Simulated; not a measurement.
# Ta: a failed or faulty run and its cure

System: Ta (4 atoms in the cell).
Method of run A: DFT, PBE, plane waves, PAW, PAW set soft_1.

The structure derives from an entry of the Crystallography Open Database. Text and figures count atoms from 1; the logs count them from 0 in places.

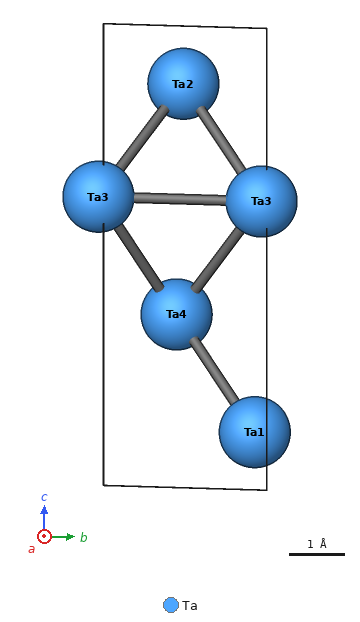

Fig. 1: The structure as given in the input (ball-and-stick view of the cell of the calculation, set on other vectors, along the a axis; atoms are numbered from 1 in the order of the input). An atom can appear more than once, as a periodic image.

## Input, run A
```yaml
crystal:
  lattice:
    - [-2.1115483479, -2.1115483479, 0.0]
    - [2.1115483479, -2.1115483479, 0.0]
    - [0.527887087, -0.8798118116, 8.4461933917]
  atoms:
    - { symbol: Ta, position: [-0.0729166667, -0.2916666667, 0.875] }
    - { symbol: Ta, position: [0.4895833333, 0.4583333333, 0.125] }
    - { symbol: Ta, position: [-0.03125, -0.125, 0.375] }
    - { symbol: Ta, position: [0.4479166667, 0.2916666667, 0.625] }
basis:
  ecutwfc: 420
kpoints:
  mp_grid: { grid: [15, 15, 5] }
hamiltonian:
  xc: pbe
  pseudopotentials: { kind: paw, paw: { folder: soft_1 } }
scf:
  occupations: { method: gaussian, width: 0.15 }
  convergence: { dr2_threshold: -1.0e-06 }
  max_iter: 60
output:
  forces: true
  eigenvalues: true
  stress: true
```

Command:
```bash
dft run input.yaml --threads 2 --pin off --max-ram 4096MiB --backend cpu --events-out ev --progress --plain --runs-dir out
```

Hardware: 2 threads of Arm Neoverse N1, 98 GiB of memory available, shared host.

## Output (run A)
```
Error: invalid value for `scf.convergence.dr2_threshold`: must be finite and > 0; got -0.000001 eV
```

Question: What should be changed in this input?

Answer: A setting was made wrong on purpose: a threshold that can't be met (`scf.convergence.dr2_threshold`). The program refused the input: “invalid value for `scf.convergence.dr2_threshold`: must be finite and > 0; got -0.000001 eV”

A run of the same system that converges differs from this input as follows (lines with − go, lines with + come):
```diff
-  convergence: { dr2_threshold: -1.0e-06 }
-  max_iter: 60
```

## Output, shortened to warnings, some set-up lines, iterations and results (run B)
```
Basis set: ecut = 420 eV, 1425 PW (Γ), exchange–correlation on 40×40×120 points (8 copies of the dense FFT grid, shifted against one another)
Symmetry: 2 space group operations
k-points: 563 of 1125
Initial density: superposition of atomic densities (chi_scale 0.1, normalization cell)
[...]
SCF iter   1: F=—  HF=-39731.706940 eV  |F-HF|=—  |Δ(HF+E_count)|=         —  Δρ=4.73e-2  dr2=2.20e0  ethr=3.10e-3  ⟨swp⟩=4.1  Hψ=59296  notcnv=0
SCF iter   2: F=—  HF=-39731.330941 eV  |F-HF|=—  |Δ(HF+E_count)|=   3.76e-1  Δρ=2.74e-2  dr2=5.36e-1  ethr=3.10e-3  ⟨swp⟩=2.0  Hψ=25111  notcnv=0  defer=237
SCF iter   3: F=—  HF=-39731.182210 eV  |F-HF|=—  |Δ(HF+E_count)|=   1.49e-1  Δρ=8.53e-3  dr2=6.40e-2  ethr=1.03e-3  ⟨swp⟩=2.9  Hψ=32661  notcnv=0  defer=238
SCF iter   4: F=—  HF=-39731.172580 eV  |F-HF|=—  |Δ(HF+E_count)|=   9.63e-3  Δρ=1.06e-3  dr2=3.15e-3  ethr=1.23e-4  ⟨swp⟩=2.4  Hψ=25412  notcnv=0  defer=238
SCF iter   5: F=—  HF=-39731.172444 eV  |F-HF|=—  |Δ(HF+E_count)|=   1.36e-4  Δρ=1.83e-4  dr2=5.69e-5  ethr=6.06e-6  ⟨swp⟩=1.0  Hψ=17788  notcnv=0  defer=238
SCF iter   6: F=—  HF=-39731.172444 eV  |F-HF|=—  |Δ(HF+E_count)|=   8.33e-9  Δρ=4.75e-5  dr2=1.03e-5  ethr=1.09e-7  ⟨swp⟩=2.5  Hψ=24963  notcnv=0  defer=238
SCF iter   7: F=-39731.172443 eV  HF=-39731.172443 eV  |F-HF|=4.56e-8  |Δ(HF+E_count)|=   7.03e-7  Δρ=8.20e-6  dr2=7.48e-8  ethr=1.92e-10  ⟨swp⟩=6.5  Hψ=77787  notcnv=0
SCF 1 converged in 7 iterations: F = -39731.172443 eV  dr2 = 7.48e-8
SCF converged after 7 iterations
Free energy (F): -39731.172443 eV
Harris-Foulkes:  -39731.172443 eV  (|F-HF|=4.56e-8)
Internal energy: -39731.116805 eV  (E = F + TS)
E sigma→0 (E₀):  -39731.144624 eV
Entropy (-TS):   -0.055638 eV (-13.909 meV/atom)
Fermi energy:    17.964242 eV
--- Per-component energies (eV) ---
  E_band       = -468.849784
  E_kinetic    = 1572.316450
  E_local      = -2343.153055  (includes V_loc(G=0)·N_el)
  E_nonlocal   = -43.726095
  E_hartree    = 845.325676
  E_xc         = -1283.773828
  E_vxc        = -932.876512  (∫ρ·V_xc dr)
  E_paw        = -33218.462575  (= ΣΔE_a)
  E_vpaw       = -412.064031  (= ΣTr[D̂ρ^β])
  E_aug_tail   = 0.000372  (compensation charges beyond the density's cutoff)
  E_ewald      = -5259.643751
  E_smearing   = -0.055638  (= −TS)
  E_closure    = 0.000000  (closes the sum)
  Σ components = -39731.172443   (vs F -39731.172443, Δ=0.00e0)
--- Forces (eV/Å), atoms counted from 1 ---
  atom   1  Ta     0.44608341    -1.43256001    -1.55512675
  atom   2  Ta    -0.44608341     1.43256001     1.55512675
  atom   3  Ta    -0.02770244    -0.21259380     0.16307624
  atom   4  Ta     0.02770244     0.21259380    -0.16307624
  max |Σ_I F_I| component: 0.00e0 eV/Å
--- Stress (GPa, compression-positive) ---
       -0.398802       2.935255      -2.975442
        2.935255      -0.404855       3.681663
       -2.975442       3.681663      10.355095
  P = ⅓ Tr σ = 3.1838 GPa (31.838 kbar)
```

## The two runs side by side

| quantity | run A | run B |
| --- | --- | --- |
| outcome | refused | converged |
| free energy per atom (eV) | – | −9932.7931 |
| gap on the mesh (eV) | – | 0.00 |
| pressure (GPa) | – | 3.18 |
| volume per atom (Å³) | – | 18.83 |
| largest force (eV/Å) | – | 2.161 |
| SCF iterations | – | 7 |
| irreducible k-points | – | 563 |
| plane waves at Γ | – | 1425 |

Notes on run B: Spin–orbit coupling is left out, which matters for Ta.
